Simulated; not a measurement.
Here is a crystal structure:

```
CELL_PARAMETERS angstrom
3.05950 0.00000 0.00000
0.00000 3.05677 0.00000
0.00000 0.00000 3.06558
ATOMIC_POSITIONS crystal
Al 0.00000 0.00000 0.00000
Pt 0.50000 0.50000 0.50001
```

> Characterise the structure given above.

Formula: AlPt. Within 0.01 Å the space group is Pm-3m (No. 221), primitive cubic: caesium chloride (CsCl, B2) type. Counting shared atoms by their share gives 1 Al, 1 Pt, or 2 atoms. Al bonds to eight Pt in a cubic arrangement at 2.65 Å. The Pt atoms are each bonded to eight Al in a cubic arrangement at 2.65 Å. The bonds build a three-dimensional framework.

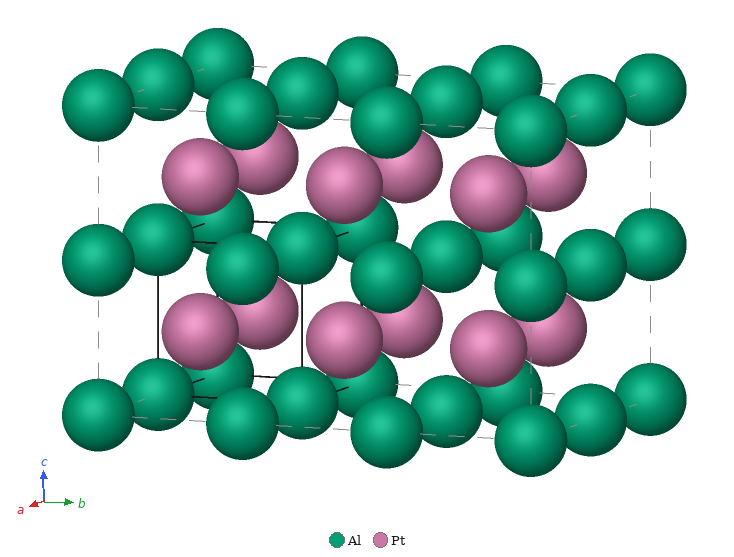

The figure gives a spheres-only picture of the atoms, viewed slightly off an axis. The unit cell (solid box) is repeated to 2×3×2 cells.

Provenance: a structure listed in the Materials Project. Relaxation method: DFT PBEsol, scalar-relativistic, plane waves, PAW.

Run time: the PBEsol cell relaxation behind this (2 atoms in its input) needed 3.4 min on one thread of Arm Neoverse V2, with a peak memory of 0.71 GiB. The host was shared, so the time is rough. The program was a development build.
